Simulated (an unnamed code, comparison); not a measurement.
System: WP₂ (beta-WP2, orthorhombic), space group Cmc2_1 (No. 36).

Structure:
```
CELL_PARAMETERS angstrom
1.58245 -5.57995 0.00000
1.58245 5.57995 0.00000
0.00000 0.00000 4.97320
ATOMIC_POSITIONS crystal
P 0.57010 0.42990 0.11670
P 0.42990 0.57010 0.61670
P 0.70200 0.29800 0.80030
P 0.29800 0.70200 0.30030
W 0.90686 0.09314 0.00000
W 0.09314 0.90686 0.50000
```

Calculation (unnamed code): density functional and related methods for the ideal system with static nuclei, beside a published experiment.

- method: LDA
- wave cutoff: 420 eV
- k mesh: 12x12x8

The measurement: Raman spectroscopy, 532 nm backscattering; bulk crystal.

Where a cell is printed it is the start; the values come from the cell relaxed at the level named.

What does the calculation give for the comparison of calculated and measured values of the phonon frequency? The cases: A1 no.1; A1 no.2; A2 no.2.

The mean deviation, computed less measured, is −3.2 cm⁻¹ and the mean absolute deviation 3.2 cm⁻¹; every computed value is too low. The largest miss is that of A1 no.1: 176.4 computed against 180.7 cm⁻¹ measured. The values, computed (measured): A1 no.1 176.4 (180.7); A1 no.2 286.0 (288.7); A2 no.2 258.9 (261.3).

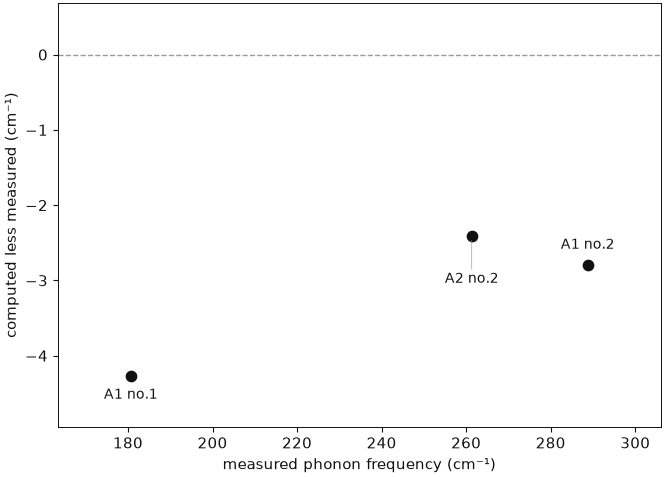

The deviations are plotted against the measured values.

Caveats: about the measurement of A1 no.1: temperature of the quoted energy not stated; spectra span 10-300 K, and this mode shifts most with temperature; same zone-centre mode, lowest of A1 symmetry; 22.4 meV is about 181 cm⁻¹, measured at finite temperature against harmonic; about the measurement of A1 no.2: temperature of the quoted energy not stated; spectra span 10-300 K; same zone-centre mode, second of A1 symmetry; 35.8 meV is about 289 cm⁻¹, measured at finite temperature against harmonic; about the measurement of A2 no.2: temperature of the quoted energy not stated; spectra span 10-300 K; same zone-centre mode, second of A2 symmetry; 32.4 meV is about 261 cm⁻¹, measured at finite temperature against harmonic.

Notes kept with the whole set of runs made for this paper; some concern runs or levels that aren't shown here:
- Cells, moduli and phonons were computed without spin-orbit coupling.
- The crystal is metallic or has a gap under 0.25 eV in these runs, so it is treated with smearing and without the long-range dipole term; phonons and elastic constants depend on mesh and smearing, which were not converged separately.
- No plain PBE (with or without D3, U or spin-orbit coupling) level is shown for this crystal: those runs are withheld from this collection, and values built on them are left out with them.

Time and hardware: 4 of the runs behind this (unnamed code) needed 51 s to 5 min of wall time each, on 4 threads of Intel Xeon Platinum 8488C (Sapphire Rapids) or Intel Xeon at 2.5 GHz (Skylake/Cascade Lake), where recorded. Of these: LDA cell relaxation (6 atoms), 51 s; LDA phonon run, 3.5 min. Launch command: `dft run input.yaml --threads 4 --pin off --max-ram 10240MiB --backend cpu --events-out ev --progress --plain --runs-dir out`. This isn't a like-for-like benchmark. Some hosts were shared, so the times are rough. The unnamed code was a development build.
